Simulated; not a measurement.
## MoTe$_{2}$: 6 runs along one coordinate

System: MoTe$_{2}$ (P-6m2, 6 atoms in the cell).
Method: DFT PBE, scalar-relativistic, plane waves, PAW, PAW set soft_1, no spin polarisation.

The 6 runs differ only in the geometry, by a shift of atoms along one path in a fixed cell. The shift s is measured from run 4: Te1 moves along the Cartesian direction (0.00, 0.00, 1.00), and Te4 with it in fixed proportion. The structure derives from a Materials Project entry.

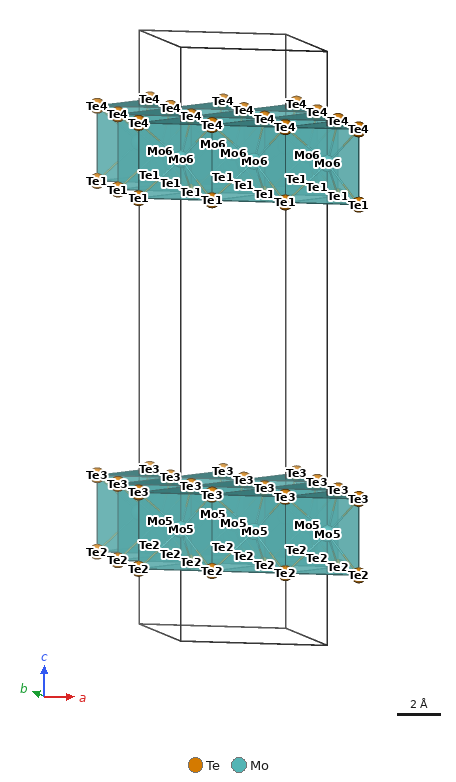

Figure 1. The structure of run 4 (polyhedral view of the 2 × 2 repeat of the cell, with the vacuum cut short, seen slightly off an axis; polyhedra are completed across the faces of the cell; atoms are numbered from 1 in the order of the input). An atom can appear more than once, as a periodic image.

**Input of run 4**
```yaml
crystal:
  lattice:
    - [3.5549909197, 0.0, 0.0]
    - [-1.7774954599, 3.0787124467, 0.0]
    - [0.0, 0.0, 35.0365360304]
  atoms:
    - { symbol: Te, position: [0.3333333333, 0.6666666667, 0.4491776817] }
    - { symbol: Te, position: [0.3333333333, 0.6666666667, 0.9483984951] }
    - { symbol: Te, position: [0.3333333333, 0.6666666667, 0.0516015049] }
    - { symbol: Te, position: [0.3333333333, 0.6666666667, 0.5508223183] }
    - { symbol: Mo, position: [0.0, 0.0, 0.0] }
    - { symbol: Mo, position: [0.0, 0.0, 0.5] }
basis:
  ecutwfc: 420
kpoints:
  mp_grid: { grid: [9, 9, 1] }
hamiltonian:
  xc: pbe
  pseudopotentials: { kind: paw, paw: { folder: soft_1 } }
scf:
  occupations: { method: gaussian, width: 0.05 }
output:
  forces: true
  stress: true
  eigenvalues: true
```

Command:
```bash
dft run input.yaml --threads 2 --pin off --max-ram 4096MiB --backend cpu --events-out ev --progress --plain --runs-dir out
```

Run 3 differs from it as follows:
```diff
-    - { symbol: Te, position: [0.3333333333, 0.6666666667, 0.4491776817] }
+    - { symbol: Te, position: [0.3333333333, 0.6666666667, 0.4476193085] }
-    - { symbol: Te, position: [0.3333333333, 0.6666666667, 0.5508223183] }
+    - { symbol: Te, position: [0.3333333333, 0.6666666667, 0.5523806915] }
```

**Results, with one run withheld**

```csv
run,shift s of Te1 (Å),"free energy per atom, from the lowest run given (meV)",pressure (GPa),gap on the mesh (eV),force along the path (eV/Å)
1,−0.1093,12.12,−0.87,0.94,1.945
2,−0.0820,4.61,−0.60,0.98,1.347
3,−0.0546,?,?,?,?
4,0.0000,0.00,0.32,0.99,−0.751
5,0.0274,5.26,0.67,0.90,−1.564
6,0.0547,14.34,1.03,0.80,−2.435
```

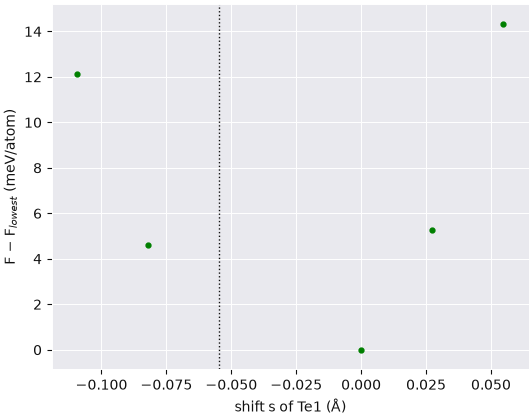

Figure 2. Free energy per atom of the runs given; the dotted line marks run 3.

What should run 3 give?

A cubic polynomial in the coordinate, fitted to the 5 runs given, misses them by at most 0.01 meV per atom. With x = s + 0.0218, it reads F = −1.6353 + 24.569 x + 2253.7 x² + 2017.5 x³ (meV per atom). At run 3 it gives −0.09 meV per atom, and the run itself gives −0.08. The slope of the fit gives a force −dF/ds of 0.701 eV/Å along the path (summed over the atoms that move), and the printed forces give 0.698 eV/Å. The fit has its minimum at s = −0.0273 Å. The gap on the mesh lies between 0.80 eV (run 6) and 1.03 eV (run 3); run 3 has 1.03 eV. These are gaps of this functional on this mesh, which can miss the band edges; they aren't the measured gap.

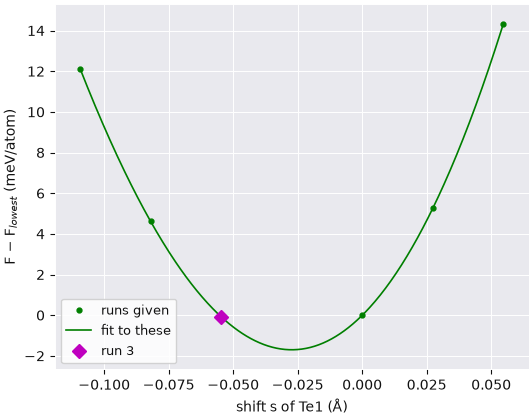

Figure 3. The fit and the withheld run.

**Output, shortened to warnings, some set-up lines, iterations and results (run 3)**
```
Basis set: ecut = 420 eV, 7407 PW (Γ), exchange–correlation on 48×48×480 points (8 copies of the dense FFT grid, shifted against one another)
Symmetry: 12 space group operations
k-points: 12 of 81 (time reversal used)
Initial density: superposition of atomic densities (neutral atoms: chi_scale 0, normalization atom)
[...]
SCF iter   1: F=—  HF=-37835.253711 eV  |F-HF|=—  |Δ(HF+E_count)|=         —  Δρ=3.18e-2  dr2=5.43e0  ethr=3.10e-3  ⟨swp⟩=11.0  Hψ=3122  notcnv=0
SCF iter   2: F=—  HF=-37834.465160 eV  |F-HF|=—  |Δ(HF+E_count)|=   7.89e-1  Δρ=1.75e-2  dr2=4.77e0  ethr=3.10e-3  ⟨swp⟩=3.0  Hψ=1236  notcnv=0  defer=36
SCF iter   3: F=—  HF=-37834.015132 eV  |F-HF|=—  |Δ(HF+E_count)|=   4.50e-1  Δρ=1.12e-2  dr2=6.15e-1  ethr=3.10e-3  ⟨swp⟩=2.8  Hψ=931  notcnv=0  defer=36
SCF iter   4: F=—  HF=-37833.910694 eV  |F-HF|=—  |Δ(HF+E_count)|=   1.04e-1  Δρ=3.56e-3  dr2=5.19e-2  ethr=6.68e-4  ⟨swp⟩=2.0  Hψ=921  notcnv=0  defer=30
SCF iter   5: F=—  HF=-37833.908205 eV  |F-HF|=—  |Δ(HF+E_count)|=   2.49e-3  Δρ=2.14e-3  dr2=5.42e-2  ethr=5.64e-5  ⟨swp⟩=2.6  Hψ=943  notcnv=0  defer=30
SCF iter   6: F=—  HF=-37833.902847 eV  |F-HF|=—  |Δ(HF+E_count)|=   5.36e-3  Δρ=3.64e-4  dr2=7.80e-4  ethr=5.64e-5  ⟨swp⟩=2.0  Hψ=796  notcnv=0  defer=30
SCF iter   7: F=—  HF=-37833.902973 eV  |F-HF|=—  |Δ(HF+E_count)|=   1.26e-4  Δρ=1.12e-4  dr2=9.94e-5  ethr=8.48e-7  ⟨swp⟩=2.1  Hψ=960  notcnv=0  defer=30
SCF iter   8: F=—  HF=-37833.903118 eV  |F-HF|=—  |Δ(HF+E_count)|=   1.45e-4  Δρ=2.35e-5  dr2=3.12e-6  ethr=1.08e-7  ⟨swp⟩=2.0  Hψ=827  notcnv=0  defer=30
SCF iter   9: F=—  HF=-37833.903118 eV  |F-HF|=—  |Δ(HF+E_count)|=   6.13e-7  Δρ=7.63e-6  dr2=3.66e-7  ethr=3.40e-9  ⟨swp⟩=3.0  Hψ=1257  notcnv=0  defer=30
SCF iter  10: F=-37833.903118 eV  HF=-37833.903118 eV  |F-HF|=5.46e-10  |Δ(HF+E_count)|=   3.93e-8  Δρ=1.50e-6  dr2=1.54e-8  ethr=1.09e-10  ⟨swp⟩=12.0  Hψ=2812  notcnv=0
SCF 1 converged in 10 iterations: F = -37833.903118 eV  dr2 = 1.54e-8
SCF converged after 10 iterations
Free energy (F): -37833.903118 eV
Harris-Foulkes:  -37833.903118 eV  (|F-HF|=5.46e-10)
Internal energy: -37833.903118 eV  (E = F + TS)
E sigma→0 (E₀):  -37833.903118 eV
Fermi energy:    2.402710 eV
--- Per-component energies (eV) ---
  E_band       = -2101.656560
  E_kinetic    = 1531.234430
  E_local      = -55402.189171  (includes V_loc(G=0)·N_el)
  E_nonlocal   = 564.541637
  E_hartree    = 26978.683770
  E_xc         = -840.118334
  E_vxc        = -844.322228  (∫ρ·V_xc dr)
  E_paw        = -25111.949254  (= ΣΔE_a)
  E_vpaw       = -1908.276398  (= ΣTr[D̂ρ^β])
  E_aug_tail   = 0.000452  (compensation charges beyond the density's cutoff)
  E_ewald      = 14445.893351
  E_smearing   = -0.000000  (= −TS)
  E_closure    = -0.000000  (closes the sum)
  Σ components = -37833.903118   (vs F -37833.903118, Δ=0.00e0)
--- Forces (eV/Å), atoms counted from 1 ---
  atom   1  Te     0.00000000    -0.00000000     0.34918592
  atom   2  Te     0.00000000    -0.00000000     0.00031752
  atom   3  Te     0.00000000    -0.00000000    -0.00031752
  atom   4  Te     0.00000000    -0.00000000    -0.34918592
  atom   5  Mo     0.00000000     0.00000000     0.00000000
  atom   6  Mo    -0.00000000     0.00000000     0.00000000
  max |Σ_I F_I| component: 3.93e-17 eV/Å
--- Stress (GPa, compression-positive) ---
       -0.192527      -0.000000       0.000000
        0.000000      -0.192527       0.000000
        0.000000       0.000000      -0.536106
  P = ⅓ Tr σ = -0.3071 GPa (-3.071 kbar)
```

Run times: 6 timed runs behind this (PBE single point; inputs of 6 atoms) took 21 to 22 s of wall time each (median 21 s), on 2 threads of Arm Neoverse N1. The hosts were shared, and the program was a development build.
